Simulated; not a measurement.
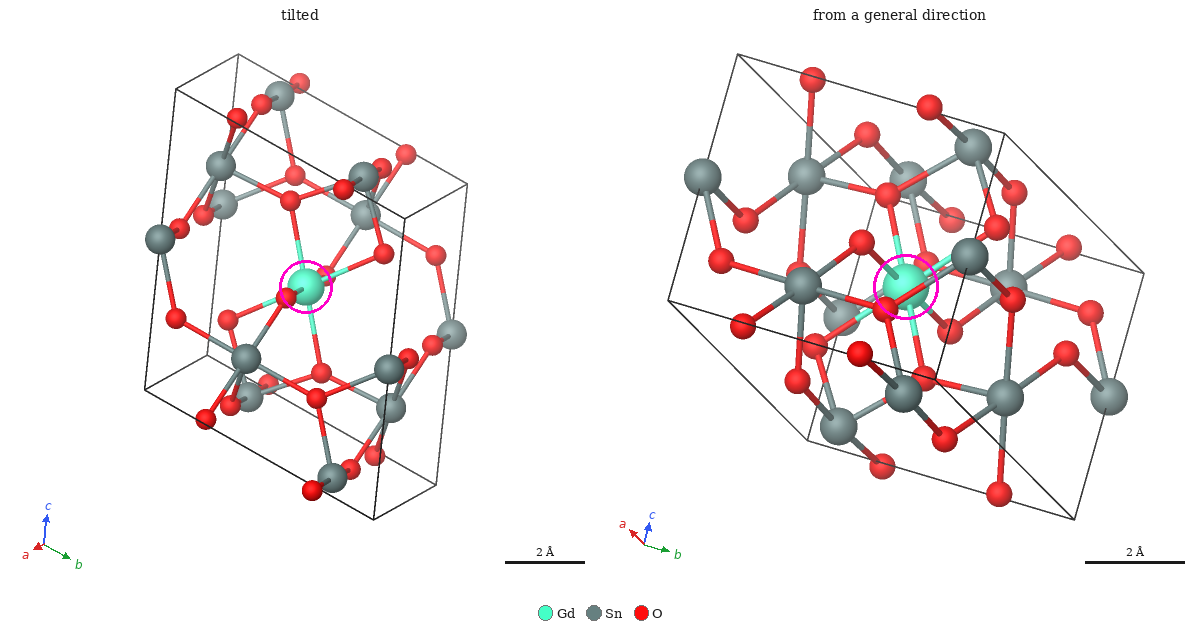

An orthographic ball-and-stick view of the structure, slightly off an axis and from a general direction. One supercell is framed, with atoms on its boundary repeated. The host is SnO$_{2}$, in a cell of 24 sites, and the cell carries a charge of -1. A ring marks the defect's site.

### What defect is present?

Gadolinium on a tin site (a substitutional impurity). It is bonded to six O in a distorted octahedral arrangement at about 2.1 to 2.2 Å.

The atoms were relaxed in the host's cell with the program, DFT PBEsol, scalar-relativistic, plane waves, PAW.

The PBEsol relaxation behind this (24 atoms in its input) needed 32 s (wall time) on 8 threads of Arm Neoverse V2, with a peak memory of 1.8 GiB. The machine was shared, so the time is rough. The program was a development build.
